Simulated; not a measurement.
## Energy of In2GaAs3 along an even scaling of the cell

System: In2GaAs3 (6 atoms in the cell).
Method: Kohn-Sham DFT of a periodic cell, PBE, built-in PAW, no spin polarisation.

The 7 runs differ only in the geometry, by an even scaling of the cell at fixed fractional positions. The structure derives from a Materials Project entry.

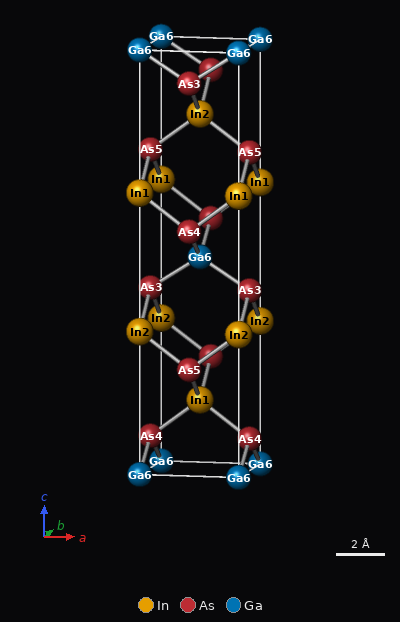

Figure 1. The structure of run 4 (ball-and-stick view of the cell 2 times as large as that of the calculation, set on its symmetry axes, seen slightly off an axis; atoms are numbered from 1 in the order of the input).

**Input of run 4**
```yaml
crystal:
  lattice:
    - [-2.140184, 2.140184, 9.060064]
    - [2.140184, -2.140184, 9.060064]
    - [2.140184, 2.140184, -9.060064]
  atoms:
    - { symbol: In, position: [0.663244, 0.663244, 0.0] }
    - { symbol: In, position: [0.336756, 0.336756, 0.0] }
    - { symbol: As, position: [0.924525, 0.424525, 0.5] }
    - { symbol: As, position: [0.575475, 0.075475, 0.5] }
    - { symbol: As, position: [0.25, 0.75, 0.5] }
    - { symbol: Ga, position: [0.0, 0.0, 0.0] }
hamiltonian:
  xc: pbe
  pseudopotentials: { kind: paw }
kpoints:
  mp_grid: { grid: [9, 9, 9] }
scf:
  occupations: { method: fermi_dirac, width: 0.05 }
output:
  forces: true
  stress: true
  eigenvalues: true
```

Command:
```bash
dft run input.yaml --threads 2 --pin off --max-ram 5120MiB --backend cpu --events-out ev --progress --plain --runs-dir out
```

Run 5 differs from it as follows:
```diff
-    - [-2.140184, 2.140184, 9.060064]
-    - [2.140184, -2.140184, 9.060064]
-    - [2.140184, 2.140184, -9.060064]
+    - [-2.154357817, 2.154357817, 9.1200661725]
+    - [2.154357817, -2.154357817, 9.1200661725]
+    - [2.154357817, 2.154357817, -9.1200661725]
```

**Results, with one run withheld**

```tsv
run	volume per atom (Å³)	free energy per atom, from the lowest run given (meV)	pressure (GPa)
1	26.006	16.16	3.50
2	26.559	6.48	2.13
3	27.112	1.26	0.92
4	27.666	0.00	−0.17
5	28.219	?	?
6	28.772	7.68	−1.99
7	29.326	15.89	−2.75
```

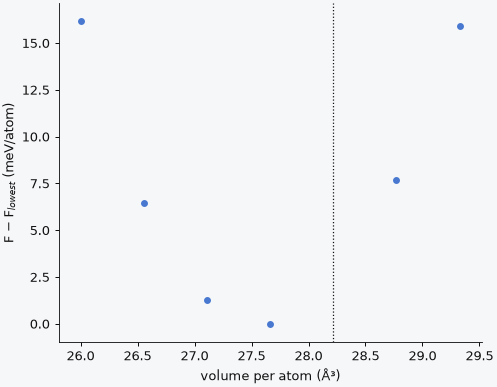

Figure 2. Free energy per atom of the runs given; the dotted line marks run 5.

Fit the runs given and predict run 5.

A cubic polynomial in V^(−2/3) (the Birch–Murnaghan form), fitted to the 6 runs given, misses them by under 0.01 meV per atom. With x = V^(−2/3) − 0.10967 Å⁻², it reads F = −0.035717 + 186.3 x + 8.372e+05 x² + 3.2231e+06 x³ (meV per atom). At run 5 it gives 2.27 meV per atom, and the run itself gives 2.27. The slope of the fit gives a pressure −dF/dV of −1.13 GPa there, and the run prints −1.13 GPa. The fit has its minimum at 27.576 Å³ per atom, where V d²F/dV² gives 51.8 GPa. Cell shape and fractional positions are held, so this is the stiffness under even scaling; the relaxed bulk modulus wasn't computed.

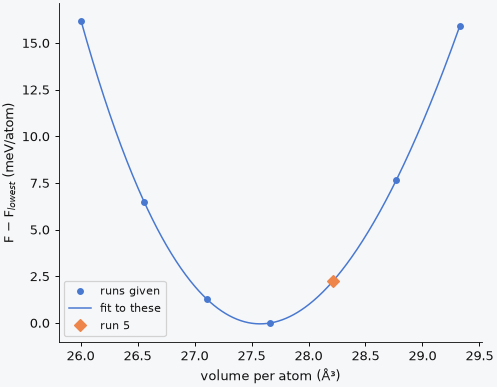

Figure 3. The fit and the withheld run.

**Output, shortened to warnings, some set-up lines, iterations and results (run 5)**
```
Basis set: ecut = 420 eV, 3255 PW (Γ), FFT grids on a1+a3, a2+a3, a3, exchange–correlation on 60×60×144 points (8 copies of the dense FFT grid, shifted against one another)
Symmetry: 8 space group operations
k-points: 75 of 729 (time reversal used)
Initial density: superposition of atomic densities (neutral atoms: chi_scale 0, normalization atom), corrected by the library's trained network
[...]
SCF iter   1: F=—  HF=-29548.681994 eV  |F-HF|=—  |Δ(HF+E_count)|=         —  Δρ=2.18e-3  dr2=1.85e-2  ethr=1.77e-3  ⟨swp⟩=6.5  Hψ=14101  notcnv=0  defer=8
SCF iter   2: F=—  HF=-29548.674430 eV  |F-HF|=—  |Δ(HF+E_count)|=   7.56e-3  Δρ=1.10e-3  dr2=3.38e-3  ethr=2.21e-5  ⟨swp⟩=2.1  Hψ=6406  notcnv=0  defer=89
SCF iter   3: F=—  HF=-29548.674028 eV  |F-HF|=—  |Δ(HF+E_count)|=   4.02e-4  Δρ=4.28e-4  dr2=4.92e-4  ethr=4.03e-6  ⟨swp⟩=2.0  Hψ=5638  notcnv=0  defer=38
SCF iter   4: F=—  HF=-29548.674065 eV  |F-HF|=—  |Δ(HF+E_count)|=   3.75e-5  Δρ=2.09e-4  dr2=1.21e-4  ethr=5.85e-7  ⟨swp⟩=2.0  Hψ=5638  notcnv=0  defer=38
SCF iter   5: F=—  HF=-29548.674132 eV  |F-HF|=—  |Δ(HF+E_count)|=   6.74e-5  Δρ=9.71e-5  dr2=2.64e-5  ethr=1.44e-7  ⟨swp⟩=2.0  Hψ=5632  notcnv=0  defer=38
SCF iter   6: F=—  HF=-29548.674145 eV  |F-HF|=—  |Δ(HF+E_count)|=   1.22e-5  Δρ=2.93e-5  dr2=1.63e-6  ethr=3.15e-8  ⟨swp⟩=2.0  Hψ=5638  notcnv=0  defer=38
SCF iter   7: F=—  HF=-29548.674147 eV  |F-HF|=—  |Δ(HF+E_count)|=   2.13e-6  Δρ=1.08e-5  dr2=2.62e-7  ethr=1.95e-9  ⟨swp⟩=2.0  Hψ=6763  notcnv=0  defer=38
SCF iter   8: F=-29548.674147 eV  HF=-29548.674147 eV  |F-HF|=7.37e-9  |Δ(HF+E_count)|=   5.01e-7  Δρ=2.97e-6  dr2=2.18e-8  ethr=1.19e-10  ⟨swp⟩=8.0  Hψ=16018  notcnv=0
SCF 1 converged in 8 iterations: F = -29548.674147 eV  dr2 = 2.18e-8
SCF converged after 8 iterations
Free energy (F): -29548.674147 eV
Harris-Foulkes:  -29548.674147 eV  (|F-HF|=7.37e-9)
Internal energy: -29548.673473 eV  (E = F + TS)
E sigma→0 (E₀):  -29548.673810 eV
Entropy (-TS):   -0.000674 eV (-0.112 meV/atom)
Fermi energy:    6.994307 eV
--- Per-component energies (eV) ---
  E_band       = -1014.386325
  E_kinetic    = 906.904280
  E_local      = -10879.275983  (includes V_loc(G=0)·N_el)
  E_nonlocal   = -852.558611
  E_hartree    = 5312.865513
  E_xc         = -734.586300
  E_vxc        = -490.683594  (∫ρ·V_xc dr)
  E_paw        = -15805.760186  (= ΣΔE_a)
  E_vpaw       = -324.497268  (= ΣTr[D̂ρ^β])
  E_aug_tail   = -0.000027  (compensation charges beyond the density's cutoff)
  E_ewald      = -7496.262159
  E_smearing   = -0.000674  (= −TS)
  E_closure    = -0.000000  (closes the sum)
  Σ components = -29548.674147   (vs F -29548.674147, Δ=0.00e0)
--- Forces (eV/Å), atoms counted from 1 ---
  atom   1  In    -0.00000000     0.00000000    -0.04314443
  atom   2  In    -0.00000000     0.00000000     0.04314443
  atom   3  As     0.00000000     0.00000000     0.00498633
  atom   4  As     0.00000000     0.00000000    -0.00498633
  atom   5  As     0.00000000     0.00000000     0.00000000
  atom   6  Ga    -0.00000000    -0.00000000     0.00000000
  max |Σ_I F_I| component: 4.16e-17 eV/Å
--- Stress (GPa, compression-positive) ---
       -1.230272       0.000000      -0.000000
        0.000000      -1.230272       0.000000
       -0.000000      -0.000000      -0.928920
  P = ⅓ Tr σ = -1.1298 GPa (-11.298 kbar)
```

Cost: 7 timed runs behind this (PBE single point; inputs of 6 atoms) took 22 to 24 s of wall time each (median 23 s), on 2 threads of AMD EPYC 7B13 (Zen 3). The hosts were shared with other jobs. The program was a development build.
